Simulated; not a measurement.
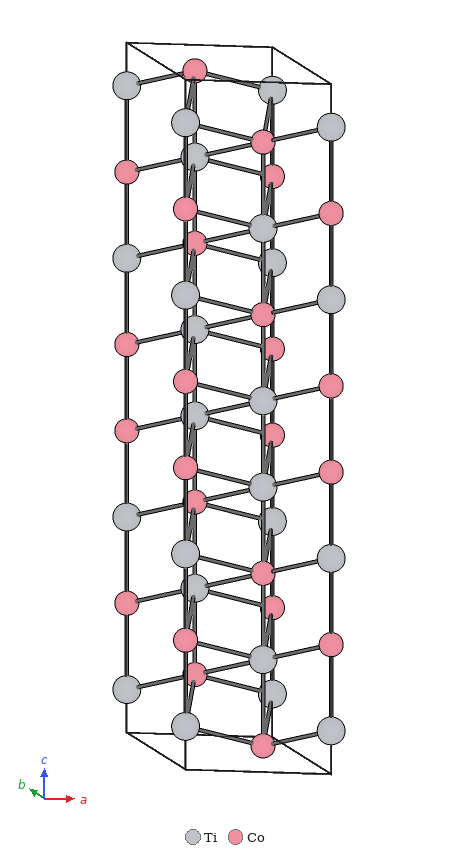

Structure drawing (ball-and-stick), viewed slightly off an axis. The conventional unit cell is drawn as a box. Cell: a = 4.222 Å, b = 4.222 Å, c = 20.685 Å, α = 90.00°, β = 90.00°, γ = 120.00°.

The formula is TiCo. It belongs to space group P-3m1 (No. 164) and has a primitive hexagonal lattice. Cell content 12 Ti, 12 Co; Z = 12. Neighbours within bonding distance: Ti 8 and Co 8. Some metal-metal contacts may not be counted.

Its origin is a structure based on an entry of the Materials Project. Earlier steps of the study may have refined or changed the cell and positions. It was set up as input for a calculation with the program.

The PBE cell relaxation behind this was stopped at its time limit after 29 min of wall time on 2 threads of AMD EPYC 7R43 (Zen 3). Shared host; development build.
